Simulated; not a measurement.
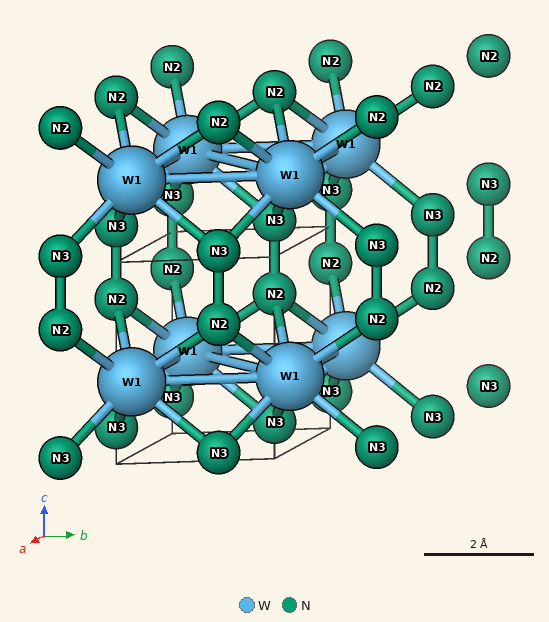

The input geometry of the first run (ball-and-stick view of the cell of the calculation, repeated 2 × 2 × 2, seen slightly off an axis; atoms are numbered from 1 in the order of the input).

# What a change does: single-point calculation on WN2

System: WN2 (3 atoms in the cell).
Method of the first run: DFT, PBEsol, plane waves, PAW, no spin polarisation.

The structure derives from a Materials Project entry. Text and figures count atoms from 1; the logs count them from 0 in places.

Input file, the first run:
```yaml
crystal:
  lattice:
    - [2.9563675324, 0.0, 0.0]
    - [-1.4781837662, 2.560289386, 0.0]
    - [0.0, 0.0, 3.7963730084]
  atoms:
    - { symbol: W, position: [0.6666666667, 0.3333333333, 0.5] }
    - { symbol: "N", position: [1.0, 0.0, 0.81824904] }
    - { symbol: "N", position: [1.0, 0.0, 0.18175096] }
basis:
  ecutwfc: 420
kpoints:
  mp_grid: { grid: [15, 15, 10] }
hamiltonian:
  xc: pbesol
scf:
  occupations: { method: gaussian, width: 0.05 }
output:
  forces: true
  eigenvalues: true
  stress: true
```

Command:
```bash
dft run input.yaml --threads 1 --pin off --max-ram 2560MiB --backend cpu --events-out ev --progress --plain --runs-dir out
```

Hardware: 1 thread of Intel Xeon @ 2.50GHz (Skylake/Cascade Lake), 32 GiB of memory available, shared host.

Output, shortened to warnings, some set-up lines, iterations and results (the first run):
```
Basis set: ecut = 420 eV, 541 PW (Γ), exchange–correlation on 40×40×54 points (8 copies of the dense FFT grid, shifted against one another)
Symmetry: 12 space group operations
k-points: 162 of 2250 (time reversal used)
Initial density: superposition of atomic densities (neutral atoms: chi_scale 0, normalization atom), corrected by the library's trained network
[...]
SCF iter   1: F=—  HF=-11014.876656 eV  |F-HF|=—  |Δ(HF+E_count)|=         —  Δρ=1.88e-2  dr2=8.12e-2  ethr=1.77e-3  ⟨swp⟩=6.0  Hψ=13824  notcnv=0
SCF iter   2: F=—  HF=-11014.863697 eV  |F-HF|=—  |Δ(HF+E_count)|=   1.30e-2  Δρ=7.07e-3  dr2=1.18e-2  ethr=3.38e-4  ⟨swp⟩=2.0  Hψ=4427  notcnv=0
SCF iter   3: F=—  HF=-11014.861953 eV  |F-HF|=—  |Δ(HF+E_count)|=   1.74e-3  Δρ=8.80e-4  dr2=1.13e-4  ethr=4.90e-5  ⟨swp⟩=2.5  Hψ=3517  notcnv=0
SCF iter   4: F=—  HF=-11014.861950 eV  |F-HF|=—  |Δ(HF+E_count)|=   3.70e-6  Δρ=1.63e-4  dr2=7.21e-6  ethr=4.69e-7  ⟨swp⟩=2.0  Hψ=3755  notcnv=0
SCF iter   5: F=—  HF=-11014.861952 eV  |F-HF|=—  |Δ(HF+E_count)|=   2.63e-6  Δρ=4.81e-5  dr2=1.77e-7  ethr=3.00e-8  ⟨swp⟩=2.0  Hψ=3728  notcnv=0
SCF iter   6: F=-11014.861952 eV  HF=-11014.861952 eV  |F-HF|=5.66e-10  |Δ(HF+E_count)|=   5.36e-8  Δρ=6.47e-6  dr2=3.21e-9  ethr=4.17e-10  ⟨swp⟩=6.1  Hψ=12092  notcnv=0
SCF 1 converged in 6 iterations: F = -11014.861952 eV  dr2 = 3.21e-9
SCF converged after 6 iterations
Free energy (F): -11014.861952 eV
Harris-Foulkes:  -11014.861952 eV  (|F-HF|=5.66e-10)
Internal energy: -11014.861952 eV  (E = F + TS)
E sigma→0 (E₀):  -11014.861952 eV
Fermi energy:    18.054009 eV
--- Per-component energies (eV) ---
  E_band       = -89.995937
  E_kinetic    = 715.356116
  E_local      = -1062.079236  (includes V_loc(G=0)·N_el)
  E_nonlocal   = 93.240924
  E_hartree    = 359.936360
  E_xc         = -384.452490
  E_vxc        = -390.891650  (∫ρ·V_xc dr)
  E_paw        = -8680.964383  (= ΣΔE_a)
  E_vpaw       = -165.495940  (= ΣTr[D̂ρ^β])
  E_aug_tail   = 0.000139  (compensation charges beyond the density's cutoff)
  E_ewald      = -2056.177371
  E_core_change = 0.277990  (= ΣΔE_core)
  E_smearing   = -0.000000  (= −TS)
  E_closure    = -0.000000  (closes the sum)
  Σ components = -11014.861952   (vs F -11014.861952, Δ=0.00e0)
--- Forces (eV/Å), atoms counted from 1 ---
  atom   1  W      0.00000000    -0.00000000     0.00000000
  atom   2  N      0.00000000    -0.00000000    -0.73591773
  atom   3  N      0.00000000    -0.00000000     0.73591773
  max |Σ_I F_I| component: 7.40e-16 eV/Å
--- Stress (GPa, compression-positive) ---
      -12.178426      -0.000000       0.000000
        0.000000     -12.178426       0.000000
        0.000000       0.000000      17.247242
  P = ⅓ Tr σ = -2.3699 GPa (-23.699 kbar)
```

For the second run the input was changed thus:
```diff
-  mp_grid: { grid: [15, 15, 10] }
+  mp_grid: { grid: [12, 12, 8] }
```

How does the second run compare with the first run?

The energy doesn't change within 0.01 meV per atom. The number of SCF iterations is the same. The irreducible k-points go from 162 to 95. On the same kind of shared host the second run took about 0.65 times as long.

Output, shortened to warnings, some set-up lines, iterations and results (the second run):
```
Basis set: ecut = 420 eV, 541 PW (Γ), exchange–correlation on 40×40×54 points (8 copies of the dense FFT grid, shifted against one another)
Symmetry: 12 space group operations
k-points: 95 of 1152 (time reversal used)
Initial density: superposition of atomic densities (neutral atoms: chi_scale 0, normalization atom), corrected by the library's trained network
[...]
SCF iter   1: F=—  HF=-11014.876638 eV  |F-HF|=—  |Δ(HF+E_count)|=         —  Δρ=1.88e-2  dr2=8.12e-2  ethr=1.77e-3  ⟨swp⟩=6.0  Hψ=8107  notcnv=0
SCF iter   2: F=—  HF=-11014.863697 eV  |F-HF|=—  |Δ(HF+E_count)|=   1.29e-2  Δρ=7.07e-3  dr2=1.18e-2  ethr=3.38e-4  ⟨swp⟩=2.0  Hψ=2607  notcnv=0
SCF iter   3: F=—  HF=-11014.861954 eV  |F-HF|=—  |Δ(HF+E_count)|=   1.74e-3  Δρ=8.80e-4  dr2=1.12e-4  ethr=4.90e-5  ⟨swp⟩=2.5  Hψ=2067  notcnv=0
SCF iter   4: F=—  HF=-11014.861950 eV  |F-HF|=—  |Δ(HF+E_count)|=   4.25e-6  Δρ=1.64e-4  dr2=7.42e-6  ethr=4.68e-7  ⟨swp⟩=2.0  Hψ=2191  notcnv=0
SCF iter   5: F=—  HF=-11014.861956 eV  |F-HF|=—  |Δ(HF+E_count)|=   6.09e-6  Δρ=4.85e-5  dr2=1.78e-7  ethr=3.09e-8  ⟨swp⟩=2.0  Hψ=2189  notcnv=0
SCF iter   6: F=-11014.861956 eV  HF=-11014.861956 eV  |F-HF|=6.48e-10  |Δ(HF+E_count)|=   5.74e-8  Δρ=6.42e-6  dr2=3.11e-9  ethr=4.17e-10  ⟨swp⟩=6.0  Hψ=7090  notcnv=0
SCF 1 converged in 6 iterations: F = -11014.861956 eV  dr2 = 3.11e-9
SCF converged after 6 iterations
Free energy (F): -11014.861956 eV
Harris-Foulkes:  -11014.861956 eV  (|F-HF|=6.48e-10)
Internal energy: -11014.861956 eV  (E = F + TS)
E sigma→0 (E₀):  -11014.861956 eV
Fermi energy:    18.054009 eV
--- Per-component energies (eV) ---
  E_band       = -89.995897
  E_kinetic    = 715.355975
  E_local      = -1062.079293  (includes V_loc(G=0)·N_el)
  E_nonlocal   = 93.241114
  E_hartree    = 359.936387
  E_xc         = -384.452468
  E_vxc        = -390.891625  (∫ρ·V_xc dr)
  E_paw        = -8680.964430  (= ΣΔE_a)
  E_vpaw       = -165.495977  (= ΣTr[D̂ρ^β])
  E_aug_tail   = 0.000139  (compensation charges beyond the density's cutoff)
  E_ewald      = -2056.177371
  E_core_change = 0.277990  (= ΣΔE_core)
  E_smearing   = -0.000000  (= −TS)
  E_closure    = -0.000000  (closes the sum)
  Σ components = -11014.861956   (vs F -11014.861956, Δ=0.00e0)
--- Forces (eV/Å), atoms counted from 1 ---
  atom   1  W      0.00000000    -0.00000000     0.00000000
  atom   2  N      0.00000000    -0.00000000    -0.73593804
  atom   3  N      0.00000000    -0.00000000     0.73593804
  max |Σ_I F_I| component: 5.92e-16 eV/Å
--- Stress (GPa, compression-positive) ---
      -12.178489       0.000000       0.000000
        0.000000     -12.178489       0.000000
        0.000000       0.000000      17.246473
  P = ⅓ Tr σ = -2.3702 GPa (-23.702 kbar)
```

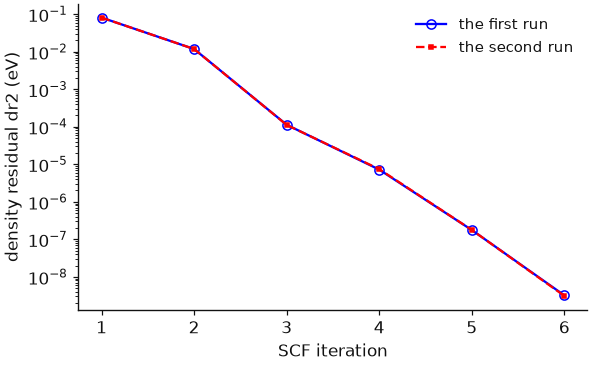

Convergence of the two runs: density residual dr2 against the SCF iteration. The first run takes 6 iterations in all, and the second run takes 6.

The two runs side by side:

| quantity | the first run | the second run |
| --- | --- | --- |
| outcome | converged | converged |
| free energy per atom (eV) | −3671.6207 | −3671.6207 |
| gap on the mesh (eV) | 0.89 | 0.89 |
| pressure (GPa) | −2.37 | −2.37 |
| largest force (eV/Å) | 0.736 | 0.736 |
| SCF iterations | 6 | 6 |
| irreducible k-points | 162 | 95 |
| plane waves at Γ | 541 | 541 |
| wall time (shared host) | 6.1 s | 4 s |

For both runs: Spin–orbit coupling is left out, which matters for W.
